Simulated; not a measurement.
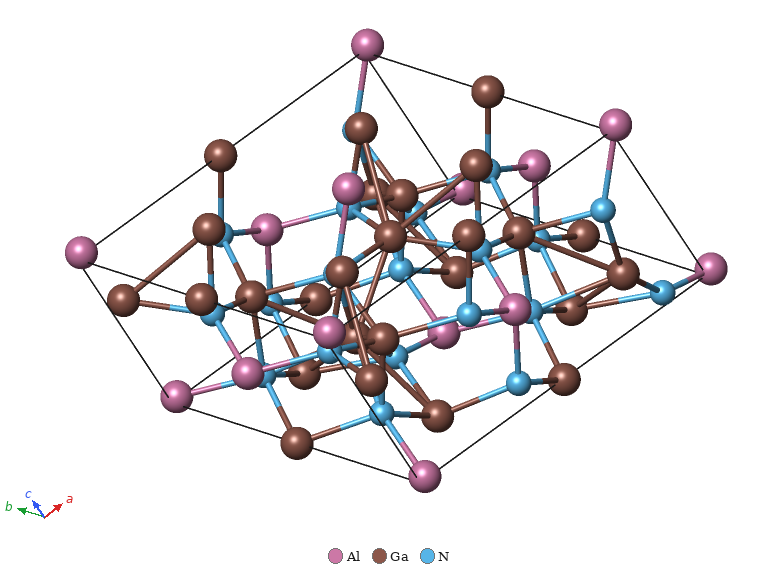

Ball-and-stick representation of a periodic structure, projected from a general direction. Thin lines show the conventional unit cell, with boundary atoms drawn in all their periodic places. Cell: a = 11.051 Å, b = 6.380 Å, c = 6.380 Å, α = 90.00°, β = 125.26°, γ = 90.00°.

Describe the arrangement of the atoms.

Chemical formula Al$_{2}$Ga$_{7}$N$_{8}$. The atoms follow space group Cm (No. 8); the Bravais lattice is base-centred monoclinic. The cell comprises 2 formula units: 4 Al, 14 Ga, 16 N. By contacts within bonding range, the coordination numbers are Al 4, Ga 4 to 9 (mean 5.9) and N 4 to 5 (mean 4.4). Some metal-metal contacts may not be counted.

The cell started as a structure listed in the Materials Project, repeated into a supercell with a point defect put in. Later steps of the study changed the cell or its atoms. It went into a calculation with the program.

The PBE path search behind this (17 atoms in its input) took 3.2 min (wall time) on 4 threads of Arm Neoverse V1, with a peak memory of 1.3 GiB. The host was shared, so the time is rough. The program was a development build.
